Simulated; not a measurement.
Band-structure calculation, with input and output: GaSe (part 2 of 2)

GaSe (R3m, 4 atoms in the cell); DFT, HSE06, plane waves, PAW, no spin polarisation; cutoff 420 eV, 6×6×6 k-mesh, fixed occupations. The structure derives from a Materials Project entry. The geometry comes from this level: r2scan-rvv10.

Geometry of the input (Å; fractional positions):
```
1.8780  1.0842  8.0299
-1.8780  1.0842  8.0299
0.0000  -2.1685  8.0299
Ga 0.9493  0.9493  0.9493
Ga 0.0503  0.0503  0.0503
Se 0.2347  0.2347  0.2347
Se 0.4317  0.4317  0.4317
```

Output, continued:
```
  k-point 1: bands = ["-44.6058", "-44.6058", "-44.6057", "-44.6056", "-44.5639", "-44.5638", "-44.5629", "-44.5629", "-44.5474", "-44.5462", "-10.8990", "-10.8276", "-10.7881", "-10.7656", "-10.7282", "-10.7230", "-10.7185", "-10.5849", "-10.5657", "-10.4860", "-8.4190", "-8.0332", "-0.6285", "2.4817", "3.5076", "4.4514", "4.9633", "5.0529", "5.7010", "10.2303", "10.4222", "11.8552", "12.2864", "12.6741"]
  k-point 2: bands = ["-44.6058", "-44.6057", "-44.6054", "-44.6053", "-44.5640", "-44.5639", "-44.5630", "-44.5629", "-44.5472", "-44.5460", "-10.9152", "-10.8664", "-10.8232", "-10.7845", "-10.7367", "-10.7032", "-10.7021", "-10.6034", "-10.5696", "-10.4558", "-7.6624", "-7.3731", "-0.7212", "0.6990", "2.0884", "4.2593", "4.2698", "4.3684", "5.3538", "9.0688", "9.8495", "11.7188", "12.0828", "12.6359"]
  k-point 31: bands = ["-44.6059", "-44.6059", "-44.6058", "-44.6058", "-44.5638", "-44.5638", "-44.5629", "-44.5629", "-44.5475", "-44.5463", "-10.9008", "-10.7919", "-10.7919", "-10.7333", "-10.7333", "-10.7241", "-10.7241", "-10.5637", "-10.5637", "-10.5128", "-8.5417", "-8.5303", "-0.4100", "1.8185", "5.3205", "5.3205", "5.5646", "5.5646", "6.9112", "8.7523", "9.9551", "11.7442", "11.7442", "13.3031"]
```

File bands.tsv:
```
# k_distance	band_0	band_1	band_2	band_3	band_4	band_5	band_6	band_7	band_8	band_9	band_10	band_11	band_12	band_13	band_14	band_15	band_16	band_17	band_18	band_19	band_20	band_21	band_22	band_23	band_24	band_25	band_26	band_27	band_28	band_29	band_30	band_31	band_32	band_33
# fermi_ev = 6.911211
# lock_threshold_ev = 1e-6
# [0, 0, 0] at k_distance = 0.000000
# [-0.5, -0.5, -0.5] at k_distance = 0.391238
# [-0.5, -0.1788212939, -0.8211787061] at k_distance = 1.465822
# [-0.1788212939, 0.1788212939, -0.5] at k_distance = 1.735991
# [0, 0, -0.5] at k_distance = 2.334283
# [0, 0.339410647, -0.339410647] at k_distance = 2.917125
# [-0.339410647, 0, -0.660589353] at k_distance = 3.180318
# [-0.5, 0, -0.5] at k_distance = 3.717610
# levels_relative_to = fermi_ev
# free_energy_ev = -18510.624432
# largest_residual_norms_ev = 1.887e-4 1.962e-4 1.721e-4 1.613e-4 1.927e-4 1.953e-4 1.364e-4 1.392e-4 1.182e-4 9.404e-5 7.876e-4 1.107e-3 1.099e-3 1.018e-3 1.019e-3 1.500e-3 1.595e-3 9.256e-4 1.003e-3 7.136e-4 2.552e-4 2.692e-4 4.735e-4 6.766e-4 8.364e-4 8.457e-4 1.060e-3 9.750e-4 9.751e-4 1.211e-3 7.799e-4 1.222e-3 1.225e-3 1.724e-3
0.000000	-51.517068	-51.517068	-51.516994	-51.516994	-51.475051	-51.475051	-51.474109	-51.474109	-51.458696	-51.457478	-17.811910	-17.703053	-17.703053	-17.644528	-17.644528	-17.635290	-17.635290	-17.475006	-17.475006	-17.423446	-15.644812	-15.227064	-7.752437	-3.879349	-1.627683	-1.492910	-1.492910	-1.451626	-1.451626	2.718534	3.104499	4.896859	4.896859	6.296843
0.391238	-51.517068	-51.517068	-51.516994	-51.516994	-51.475045	-51.475045	-51.474108	-51.474108	-51.458695	-51.457480	-17.812024	-17.703086	-17.703086	-17.644501	-17.644501	-17.635291	-17.635291	-17.474948	-17.474948	-17.423986	-15.452926	-15.441474	-7.321208	-5.092758	-1.590673	-1.590673	-1.346659	-1.346659	0.000000	1.841097	3.043863	4.833014	4.833014	6.391927
1.465822	-51.516721	-51.516648	-51.516563	-51.516489	-51.475191	-51.475132	-51.474253	-51.474194	-51.458315	-51.457102	-17.841829	-17.781298	-17.763567	-17.707960	-17.637251	-17.619895	-17.609238	-17.505196	-17.497516	-17.352162	-13.793674	-13.720703	-8.062610	-6.936590	-5.155616	-4.719414	-3.230611	-2.703472	-2.390505	2.346403	3.596750	4.745202	5.841536	7.288535
1.735991	-51.516721	-51.516648	-51.516563	-51.516489	-51.475191	-51.475132	-51.474253	-51.474194	-51.458315	-51.457102	-17.841829	-17.781298	-17.763567	-17.707960	-17.637251	-17.619895	-17.609238	-17.505196	-17.497516	-17.352162	-13.793674	-13.720703	-8.062610	-6.936590	-5.155616	-4.719414	-3.230611	-2.703472	-2.390505	2.346403	3.596750	4.745202	5.841536	7.288535
2.334283	-51.516993	-51.516917	-51.516392	-51.516319	-51.475211	-51.475092	-51.474274	-51.474147	-51.458354	-51.457139	-17.847298	-17.779917	-17.759965	-17.695386	-17.652257	-17.605204	-17.602672	-17.520670	-17.482880	-17.355130	-14.071527	-13.882338	-8.268221	-7.164992	-4.378101	-2.927805	-2.834949	-2.785418	-2.208143	1.909498	2.639294	4.589738	4.704788	5.710455
2.917125	-51.516716	-51.516643	-51.516566	-51.516493	-51.475191	-51.475132	-51.474253	-51.474194	-51.458315	-51.457102	-17.841920	-17.781322	-17.763608	-17.708043	-17.637076	-17.620051	-17.609244	-17.504824	-17.497885	-17.352109	-13.793490	-13.713726	-8.061793	-6.937430	-5.164328	-4.738081	-3.261157	-2.693667	-2.355727	2.372833	3.519218	4.822501	5.750953	7.313351
3.180318	-51.516716	-51.516643	-51.516566	-51.516493	-51.475191	-51.475132	-51.474253	-51.474194	-51.458315	-51.457102	-17.841920	-17.781322	-17.763608	-17.708043	-17.637076	-17.620051	-17.609244	-17.504824	-17.497885	-17.352109	-13.793490	-13.713726	-8.061793	-6.937430	-5.164328	-4.738081	-3.261157	-2.693667	-2.355727	2.372833	3.519218	4.822501	5.750953	7.313351
3.717610	-51.516998	-51.516919	-51.516396	-51.516320	-51.475209	-51.475091	-51.474276	-51.474150	-51.458354	-51.457141	-17.845863	-17.779537	-17.761536	-17.695536	-17.652228	-17.605231	-17.602653	-17.521216	-17.482760	-17.355170	-13.992287	-13.965260	-8.224973	-7.250831	-4.129332	-3.095959	-3.090433	-2.643393	-2.083154	1.933758	2.570068	4.243153	4.482449	5.309135
```

File rho_z.tsv:
```
# z_ang	rho[e/angstrom^3]
# format = dft-planar-average/11
# lattice	1.877958579	1.084239891	8.029877679
# lattice	-1.877958579	1.084239891	8.029877679
# lattice	0.000000000	-2.168479782	8.029877679
# sites	4
# site	31	0.000000000	0.000000000	22.869463410
# site	31	0.000000000	0.000000000	1.211598146
# site	34	0.000000000	0.000000000	5.653436642
# site	34	0.000000000	0.000000000	10.398830441
0.000000	1.004312e0
0.308057	9.922272e-1
0.616113	9.073995e-1
0.924170	8.008998e-1
1.232226	7.590407e-1
1.540283	8.034182e-1
1.848339	8.576564e-1
2.156396	8.413148e-1
2.464452	7.664949e-1
2.772509	7.168566e-1
3.080565	7.389029e-1
3.388622	7.821173e-1
3.696678	7.556514e-1
4.004735	6.298522e-1
4.312791	4.596456e-1
4.620848	3.142208e-1
4.928904	2.202703e-1
5.236961	1.693044e-1
5.545017	1.450430e-1
5.853074	1.373492e-1
6.161130	1.430379e-1
6.469187	1.680153e-1
6.777243	2.310201e-1
7.085300	3.578273e-1
7.393357	5.548811e-1
7.701413	7.728917e-1
8.009470	9.335584e-1
```

File v_z.tsv:
```
# z_ang	v_es[eV]	v_tot[eV]
# format = dft-planar-average/11
# xc	hse06
# density_cutoff_ev	1680
# datasets	Ga=:simpson_from_first_knot:soft:fock:shift=0	Se=:simpson_from_first_knot:soft:fock:shift=0
# lattice	1.877958579	1.084239891	8.029877679
# lattice	-1.877958579	1.084239891	8.029877679
# lattice	0.000000000	-2.168479782	8.029877679
# sites	4
# site	31	0.000000000	0.000000000	22.869463410
# site	31	0.000000000	0.000000000	1.211598146
# site	34	0.000000000	0.000000000	5.653436642
# site	34	0.000000000	0.000000000	10.398830441
0.000000	3.591157e0	-4.465856e0
0.308057	3.207146e0	-5.062566e0
0.616113	3.048801e0	-5.384409e0
0.924170	3.068498e0	-5.480663e0
1.232226	3.162324e0	-5.451797e0
1.540283	3.303408e0	-5.321347e0
1.848339	3.551776e0	-5.022830e0
2.156396	3.925698e0	-4.549164e0
2.464452	4.385389e0	-3.961006e0
2.772509	4.863542e0	-3.323705e0
3.080565	5.297159e0	-2.696280e0
3.388622	5.717565e0	-2.057056e0
3.696678	6.199517e0	-1.336798e0
4.004735	6.746877e0	-5.312132e-1
4.312791	7.264543e0	2.525819e-1
4.620848	7.629402e0	8.590628e-1
4.928904	7.839240e0	1.269235e0
5.236961	7.980176e0	1.576462e0
5.545017	8.057902e0	1.774073e0
5.853074	8.001252e0	1.765154e0
6.161130	7.730926e0	1.452154e0
6.469187	7.223710e0	8.047989e-1
6.777243	6.582438e0	-4.991859e-2
7.085300	5.925734e0	-9.656821e-1
7.393357	5.315794e0	-1.872003e0
7.701413	4.738381e0	-2.760737e0
8.009470	4.144011e0	-3.651440e0
```

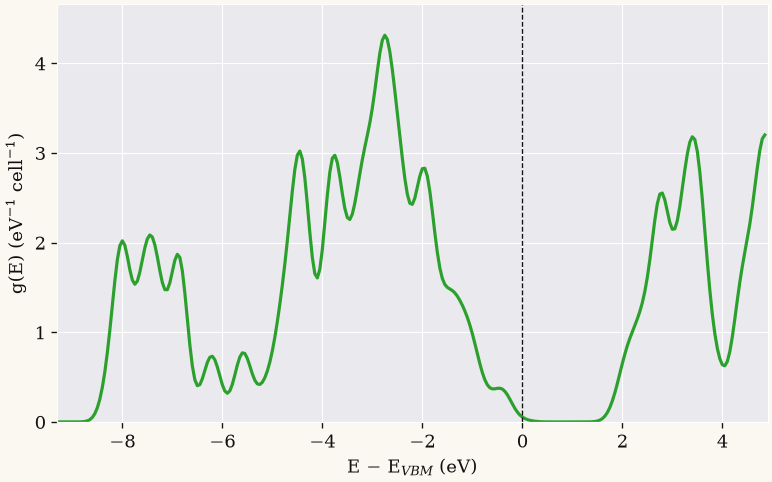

Density of states (the curve is built from the levels of the k mesh with Gaussians 0.4 eV wide, which also blur the band edges), with energies from the valence-band top. There is a gap of 1.84 eV on the k-point mesh. Small ripples come from the finite k-point mesh.

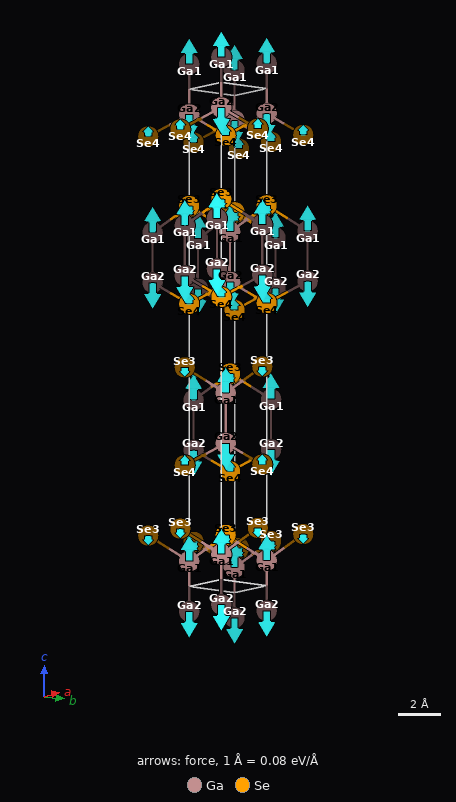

Forces on the atoms as teal arrows (ball-and-stick view of the cell 3 times as large as that of the calculation, set on its symmetry axes, seen at an oblique angle; neighbours outside the cell are drawn fainter; atoms are numbered from 1 in the order of the input). The largest act on Ga1, Ga2 (0.11 eV/Å); Se3, Se4 (0.04 eV/Å). The geometry is not a stationary point of this energy.

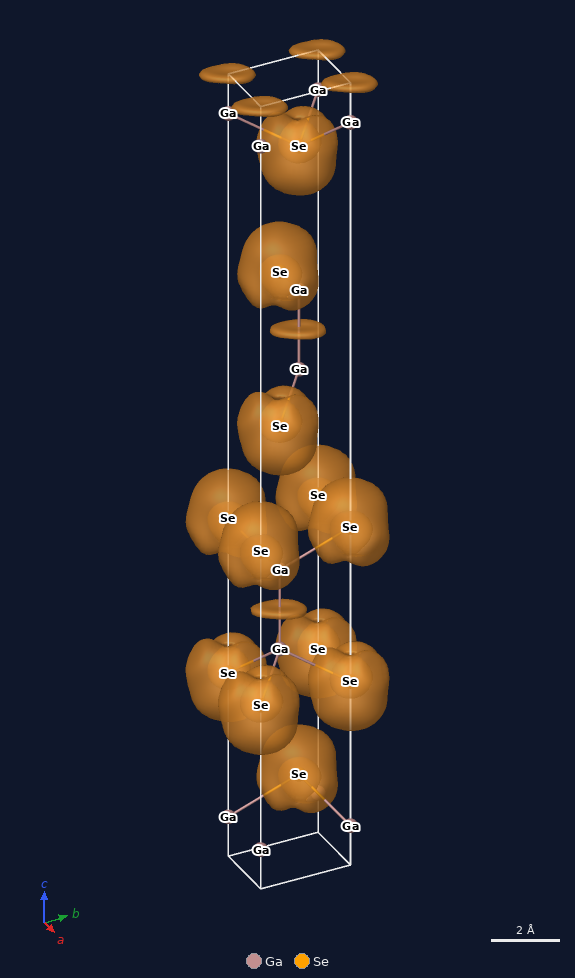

Isosurface of the ELF at 0.7 (orange), seen slightly off an axis. Core shells and regions of very low density are left out. Sticks mark near contacts. The outline is the cell set on symmetry axes. Along the contacts the grid gives the following. Ga–Ga (2.43 Å): the ELF peaks at about 0.75 between the atoms, which marks localised, shared-pair bonding. Ga–Se (2.46 Å): the ELF is about 0.70 at the midpoint. In a PAW calculation such maps are meaningful between the atoms, not at the nuclei.

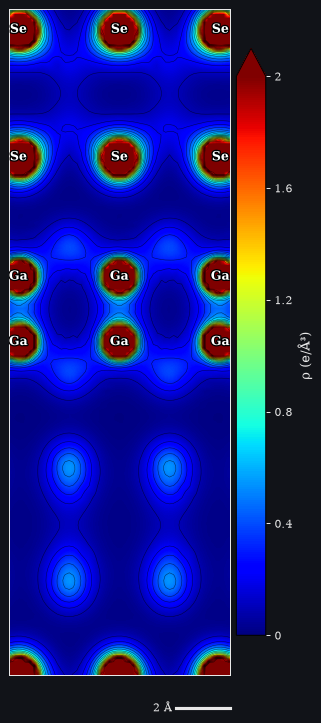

Valence charge density (pseudo) on the (100) plane of the conventional cell. Ga–Ga (2.43 Å): the density is about 0.46 e/Å³ at the midpoint. Away from the nuclei the density in this plane falls to 0.007 e/Å³ at its lowest.

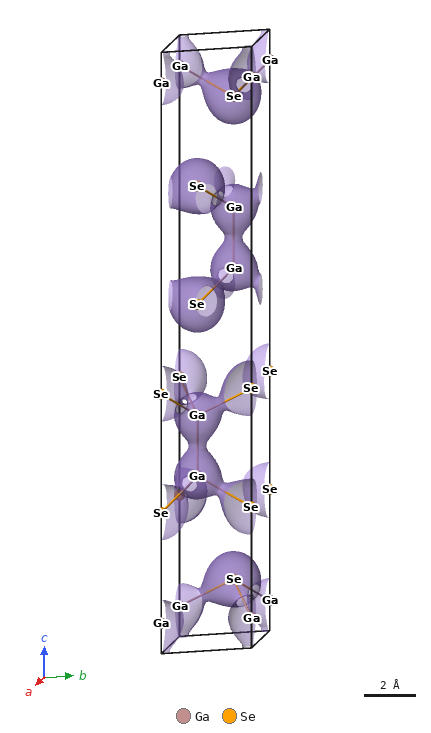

Isosurface of the valence charge density (pseudo) at 0.4 e/Å³ (purple), seen slightly off an axis. Sticks mark near contacts. The outline is the cell set on symmetry axes. At this value the density is joined into sheets; it holds about 85 % of the electrons treated as valence (semicore included). On the grid the lowest density along these lines, outside the cores, is 0.46 e/Å³ (Ga–Ga, 2.43 Å) and 0.46 e/Å³ (Ga–Se, 2.46 Å).

Run time: the HSE06 single point behind this (4 atoms in its input) took 4 min of wall time on 4 threads of Arm Neoverse V2, with a peak memory of 4.4 GiB. Launch command: `dft run input.yaml --threads 4 --pin off --max-ram 7372MiB --backend cpu --events-out ev --progress --plain --runs-dir out`. The host was shared, and the program was a development build.
